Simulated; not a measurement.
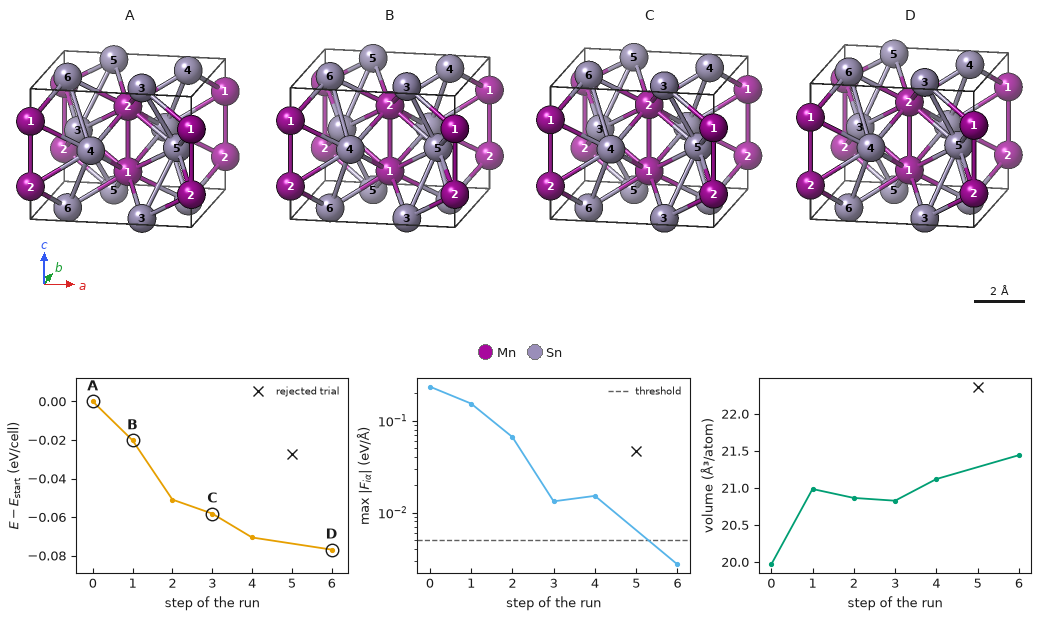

Frames of a relaxation of a crystal of MnSn2 (set up in I4/mcm), marked on the history of the run. The picture is a ball-and-stick view of the conventional cell (2 times the calculation's cell), seen slightly off an axis. Lengths and directions refer to the drawn axes.

Computed with DFT r2SCAN, scalar-relativistic, plane waves, PAW. Set-up: plane-wave cutoff 500 eV; k-point mesh 8 × 8 × 8; occupations gaussian; smearing width 0.1 eV; collinear spin; cell and atoms relaxed; force threshold 0.005 eV/Å; at most 80 steps.

**What happens along the run?**

The run was cut off at its time limit before the program reported convergence, but its last step already meets the force threshold: the largest component is 0.0027 eV/Å against 0.005 eV/Å. The pressure is within 0.03 GPa of its target. After 5 accepted moves (6 points after the start) the energy has fallen by 76.8 meV per cell of the calculation. Largest force component: 0.24 eV/Å at the start, 0.0027 eV/Å at the end. Pressure: 1.71 GPa at the start and 0.03 GPa at the end. The line search rejected the trial step at point 5 of the run, counted from 0. The largest moves relative to the cell, 0.052 Å, are those of Sn3, Sn4, Sn5 and Sn6. Sn5 goes along [−1 −1 0]. Mn stays in place. The volume changes by +7.4 %, with a = b 6.646 → 6.750 Å (+1.6 %), c 5.425 → 5.647 Å (+4.1 %). Some distances before and after: Sn3–Sn5 2.989 → 3.140 Å, Mn1–Mn2 2.712 → 2.824 Å, Sn3–Sn5 (another image) 3.207 → 3.262 Å, Mn1–Sn3 2.845 → 2.891 Å. The space group stays I4/mcm (No. 140). From step 0 to 1: Sn atoms move most (0.12 Å), volume +5.1 %, energy −20.2 meV per cell of the calculation. From step 1 to 3: Sn atoms move most (0.07 Å), volume −0.8 %, energy −38.0 meV per cell of the calculation. From step 3 to 6: volume +3.0 %, energy −18.7 meV per cell of the calculation.

A run of the r2SCAN cell relaxation behind this (6 atoms in its input) was stopped at its time limit after 14 min of wall time on one thread of Intel Xeon at 2.5 GHz (Skylake/Cascade Lake), with a peak memory of 1.2 GiB. Launch command: `dft run input.yaml --threads 1 --pin off --max-ram 2560MiB --backend cpu --events-out ev --progress --plain --runs-dir out`. The host was shared with other jobs. The program was a development build.
